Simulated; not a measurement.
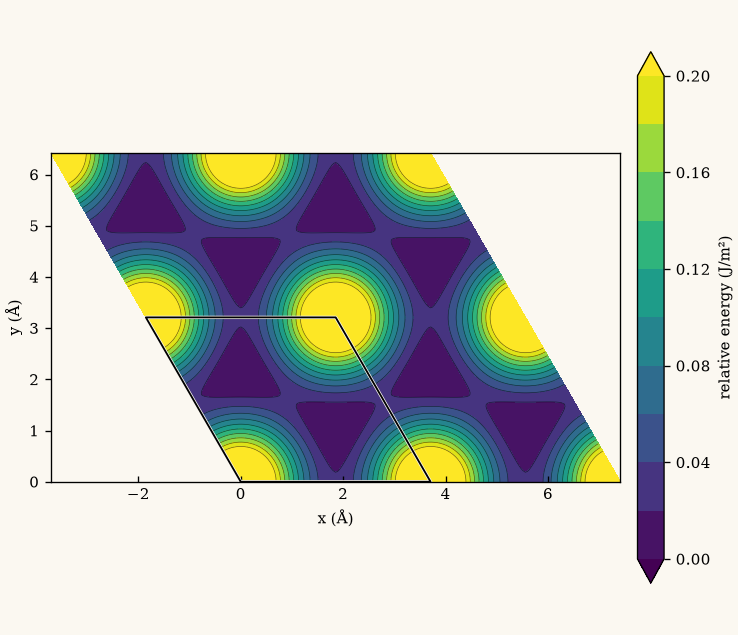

Energy landscape of a bilayer of two PtSe₂ sheets (1T type), the upper one turned by 180 degrees about the normal (6 atoms in the cell). 
- The upper layer of a bilayer is slid over the lower one; relaxed at each slide: nothing; the origin of the map has Se4 above Se3; the distance between the facing planes is held at 3.11 Å.
- Places are given modulo a cell vector. The map is drawn in real space over the plane of the slide.
- Grid: 6 × 6 points; 7 points were computed and 29 follow by symmetry.
- Energies are in J/m², from the lowest grid point.
- At a held distance the lowest stacking need not be the one that binds best once the distance relaxes.
- All numbers below come from DFT PBE+D3(BJ), scalar-relativistic, plane waves, PAW. Settings: cutoff 420 eV, k-mesh 9×9×1, gaussian smearing 0.05 eV, no spin polarisation.

The picture shows filled contours, the outline of one cell of the 2 × 2 shown, one colour for all values above the top of the scale. Between grid points the surface is interpolated. 

**Summarise what can be read from the map.**

The lowest grid point is at (2/6, 4/6) of the cell vectors; the map holds 2 wells of about this depth. The highest grid point, (0/6, 0/6) of the cell vectors, lies 0.297 J/m² above the lowest. On the interpolated surface the easiest way out of the lowest well to a well of about the same depth near (4/6, 2/6) of the cell vectors passes a barrier of about 0.021 J/m². Facing atoms of the upper layer at the lowest point: Se above Se of a deeper plane, the Pt behind them above Se; at the highest: Se above Se, the Pt behind them above Pt.

The input of one point:

```yaml
crystal:
  lattice:
    - [3.7070358035, 0.0, 0.0]
    - [-1.8535179017, 3.2103871786, 0.0]
    - [0.0, 0.0, 22.7981617435]
  atoms:
    - { symbol: Se, position: [0.6666666667, 0.3333333333, 0.1973843352] }
    - { symbol: Pt, position: [0.0, 0.0, 0.2554828982] }
    - { symbol: Se, position: [0.3333333333, 0.6666666667, 0.3135814612] }
    - { symbol: Se, position: [0.6666666667, 1.3333333333, 0.4499959684] }
    - { symbol: Pt, position: [1.3333333333, 1.6666666667, 0.5080945314] }
    - { symbol: Se, position: [1.0, 1.0, 0.5661930944] }
basis:
  ecutwfc: 420
kpoints:
  mp_grid: { grid: [9, 9, 1] }
hamiltonian:
  xc: pbe
  pseudopotentials: { kind: paw, paw: { folder: soft_1 } }
  dispersion: d3bj
scf:
  occupations: { method: gaussian, width: 0.05 }
output:
  forces: true
  eigenvalues: true
efield:
  axis: 3
  dipole_correction: true
  ramp_width: 0.04
```

The whole map (7 points run) took 3.2 min on 2 threads of AMD EPYC 7R43 64-Core Processor (Zen 3), on a shared host.
